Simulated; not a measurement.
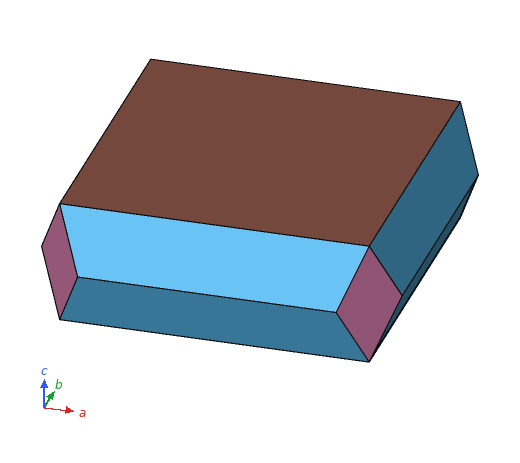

Crystal habit computed by the BFDH rule (growth rate of a face proportional to 1/d, systematic absences taken into account). This is a geometric estimate, not an energy calculation. Faces of one form share a colour. Cell of CaMnBi2: space group P4/nmm (No. 129), a = 4.500 Å, b = 4.500 Å, c = 11.080 Å, α = 90.00°, β = 90.00°, γ = 90.00°. The structure is a calculation's input; it may be strained or unrelaxed. Forms under 0.4 % of the area are left out.

Question: Give the Miller indices of each colour.

Answer: brown: {001} (d = 11.08 Å, 53 % of the area); blue: {101} (d = 4.17 Å, 42 % of the area); pink: {110} (d = 3.18 Å, 5 % of the area).

Cost: the calculation behind this (8 atoms in its input) took 21 s of wall time on 2 threads (processor not recorded). The program was a development build.
